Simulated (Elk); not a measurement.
## Energy of LuN along an even scaling of the cell

System: LuN (Fm-3m, 2 atoms in the cell).
Method: Kohn-Sham DFT of a periodic cell, LDA, APW+lo converged, no spin polarisation (Elk 11.2.3 (patched build)).

The 7 runs differ only in the geometry, by an even scaling of the cell at fixed fractional positions. The structure derives from an entry of the Crystallography Open Database.

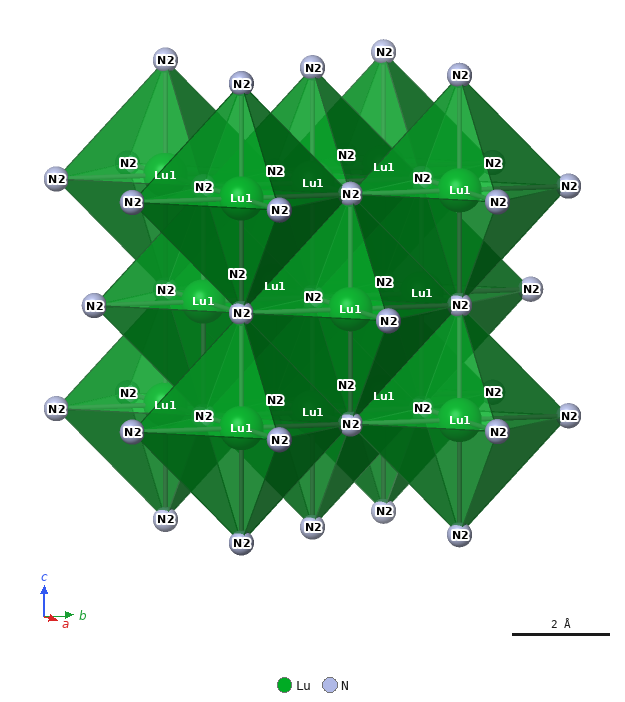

Figure 1. The structure of run 4 (polyhedral view of the cell 4 times as large as that of the calculation, set on its symmetry axes, seen slightly off an axis; polyhedra are completed across the faces of the cell; atoms are numbered from 1 in the order of the input). An atom can appear more than once, as a periodic image.

**Input of run 4**
```
tasks
  0

xctype
  3

rgkmax
  10.0

gmaxvr
  20.0

lmaxapw
  10

lmaxo
  8

nrmtscf
  1.5

nxlo
  2

lorbcnd
  .true.

nempty
  8

epspot
  1e-06

epsengy
  1e-05

maxscl
  120

stype
  3

swidth
  0.001837466

tforce
  .true.

sppath
  './'

avec
  0.00000000000 4.50321735498 4.50321735498
  4.50321735498 0.00000000000 4.50321735498
  4.50321735498 4.50321735498 0.00000000000

atoms
  2
  'Lu.in'
  1
  0.0000000000 0.0000000000 0.0000000000   0.000 0.000 0.000
  'N.in'
  1
  0.5000000000 0.5000000000 0.5000000000   0.000 0.000 0.000

ngridk
  10 10 10
```

Command:
```bash
OMP_NUM_THREADS=2 elk
```

Run 3 has the same physical settings and fractional positions; its lattice vectors (Å) are:
```
   0.000000    2.367006    2.367006
   2.367006    0.000000    2.367006
   2.367006    2.367006    0.000000
```

**Results, with one run withheld**

```csv
run,volume per atom (Å³),"free energy per atom, from the lowest run given (meV)"
1,12.720,0.00
2,12.991,6.20
3,13.262,?
4,13.532,36.42
5,13.803,59.24
6,14.074,86.51
7,14.344,117.75
```

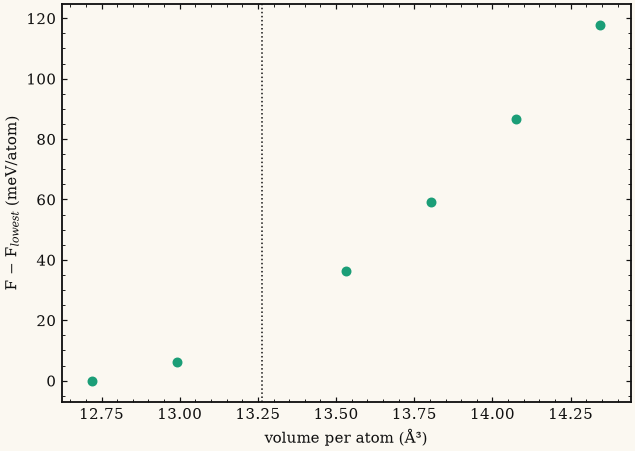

Figure 2. Free energy per atom of the runs given; the dotted line marks run 3.

Estimate the energy of run 3 from the others.

A cubic polynomial in V^(−2/3) (the Birch–Murnaghan form), fitted to the 6 runs given, misses them by at most 0.03 meV per atom. With x = V^(−2/3) − 0.17588 Å⁻², it reads F = 38.333 − 8918.1 x + 5.1063e+05 x² − 37554 x³ (meV per atom). At run 3 it gives 18.59 meV per atom, and the run itself gives 18.55. The fit has no minimum inside this range.

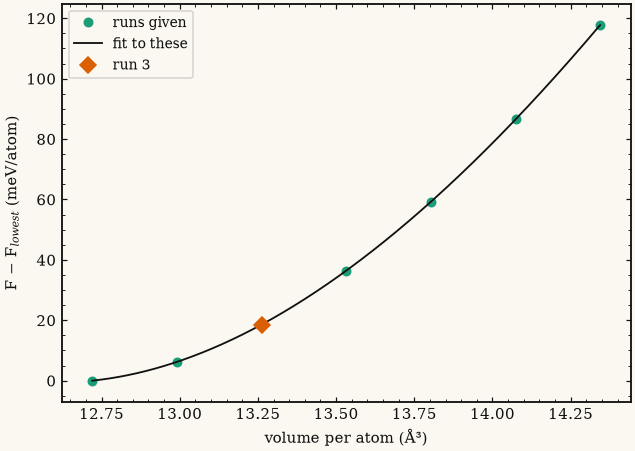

Figure 3. The fit and the withheld run.

**End of the output (run 3)**
```
[...]



Charges :
 core                        :    48.00000000
 valence                     :    30.00000000
 interstitial                :    2.905925569
 muffin-tins (core leakage)
  species : 1 (Lu)
   atom 1                    :    69.03850593     (  0.2837227619E-05)
  species : 2 (N)
   atom 1                    :    6.055568498     (  0.9268395473E-07)
 total in muffin-tins        :    75.09407443
 total calculated charge     :    77.99975956
 total charge                :    78.00000000
 error                       :   0.2404430492E-03

┌──────────────────────────────┐
│ Self-consistent loop stopped │
└──────────────────────────────┘

Wrote STATE.OUT

Forces :
 species :    1 (Lu)
  atom :    1
   Hellmann-Feynman          :     0.00000000    0.00000000   -0.00000000
   IBS                       :    -0.00000000   -0.00000000    0.00000000
   total force               :    -0.00000000    0.00000000    0.00000000
   total magnitude           :     0.00000000
 species :    2 (N)
  atom :    1
   Hellmann-Feynman          :     0.00000000    0.00000000    0.00000000
   IBS                       :    -0.00000000   -0.00000000   -0.00000000
   total force               :     0.00000000   -0.00000000   -0.00000000
   total magnitude           :     0.00000000
```

Cost: 7 timed runs behind this (LDA equation of state; inputs of 2 atoms) took 46 to 51 s of wall time each (median 50 s), on 2 threads of Arm Neoverse V2. The hosts were shared with other jobs, which can slow a run.
